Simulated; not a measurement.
The calculation's input:

```
crystal:
  lattice:
    - [-2.4217198476, 2.4217198476, 2.4217198476]
    - [2.4217198476, -2.4217198476, 2.4217198476]
    - [2.4217198476, 2.4217198476, -2.4217198476]
  atoms:
    - { symbol: C, position: [0.32530696, 0.0, 0.0] }
    - { symbol: C, position: [0.67469304, 0.67469304, 0.67469304] }
    - { symbol: C, position: [0.0, 0.32530696, 0.0] }
    - { symbol: C, position: [0.0, 0.0, 0.32530696] }
    - { symbol: C, position: [0.0, 0.67469304, 0.0] }
    - { symbol: C, position: [0.32530696, 0.32530696, 0.32530696] }
    - { symbol: C, position: [0.67469304, 0.0, 0.0] }
    - { symbol: C, position: [0.0, 0.0, 0.67469304] }
basis:
  ecutwfc: 420
kpoints:
  mp_grid: { grid: [8, 8, 8] }
hamiltonian:
  xc: pbesol
scf:
  occupations: { method: gaussian, width: 0.02 }
output:
  forces: true
  stress: true
  eigenvalues: true
  write_density: true
  write_potential: true
  elf: true
  volumetric_format: npy
relax:
  adjacent_minimum: "off"
  f_tol: 0.005
  max_steps: 80
  cell: { stress_tol: 0.05 }
```

Launched as:

```sh
dft run input.yaml --threads 2 --pin off --max-ram 5120MiB --backend cpu --events-out ev --progress --plain --runs-dir out
```

Below, planes, directions and counts refer to the conventional cell (a = 4.85 Å, b = 4.85 Å, c = 4.85 Å, α = 90.00°, β = 90.00°, γ = 90.00°).

The fields are those of the relaxed geometry.

Space group Im-3m; a cell that goes back to a database of computed crystals (as listed there, or changed since), not necessarily the ambient phase.

Theory: DFT PBEsol, scalar-relativistic, plane waves, PAW.

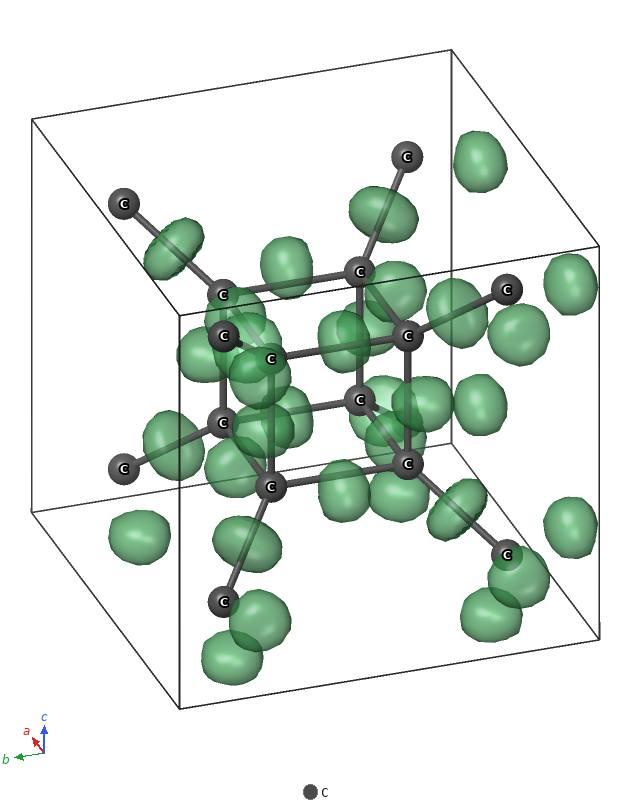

C. Isosurface of the electron localisation function at 0.85 (green), seen at an oblique angle. Core shells and regions of very low density are left out. Sticks mark near contacts.

### Where are the electrons localised?

The ELF exceeds this value in 32 regions between bonded C–C atoms (shared pairs), counted in one cell of 16 atoms. Any copies at cell faces, edges or corners count once. Along the contacts the grid gives the following. C–C (1.47 Å): the ELF peaks at about 0.95 between the atoms (a shared electron pair). C–C (1.58 Å): the ELF peaks at about 0.95 between the atoms (a covalent bond).

Time and hardware: the PBEsol cell relaxation behind this (8 atoms in its input) took 3.4 s of wall time on 2 threads of Intel Xeon 6975P-C (Granite Rapids), with a peak memory of 0.39 GiB. The host was shared, so the time is rough. The program was a development build.
